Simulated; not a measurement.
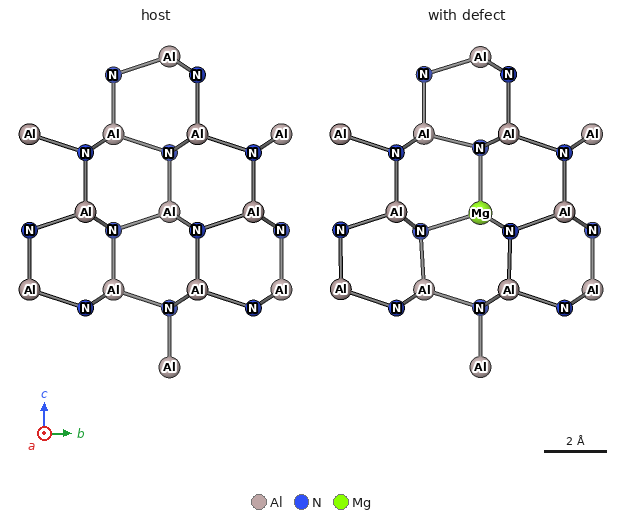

Left: perfect AlN. Right: the same region with one point defect, after relaxing the atoms in a supercell of 36 sites. Style: ball-and-stick. Shown: the atoms within 5.4 Å of one point, in a slice 4.2 Å thick across the line of sight, along the a axis.

Computed with DFT PBE, scalar-relativistic, plane waves, PAW. Settings: plane-wave cutoff 420 eV; k-point mesh 2 × 2 × 2; occupations gaussian; smearing width 0.01 eV; mesh shifted by (0.5, 0.5, 0.5); collinear spin. The cell is small and the k-mesh coarse, so the numbers are rough. The axes drawn are those of the host's conventional cell.

What kind of defect was made?

Answer. An aluminium atom is replaced by magnesium.

The charge state of the cell is 0.

What does the relaxation do around it?

Answer. In the host the Al atom has 4 N at 1.90 to 1.91 Å; the Mg atom ends with 4 N at 2.02 to 2.10 Å. Of the host's atoms, a nitrogen atom moves furthest from its site, by 0.16 Å. The cell's net moment is 1.00 μB.

Wall time of the runs with 36 atoms in the input, where recorded: PBE single point, 2.7 s on 4 threads of AMD EPYC 7R43 (Zen 3); PBE relaxation, 78 s on 4 threads of virtual AMD Turin (Zen 5). The times give a sense of scale, and aren't a controlled comparison. The machines were shared, and the program was a development build.
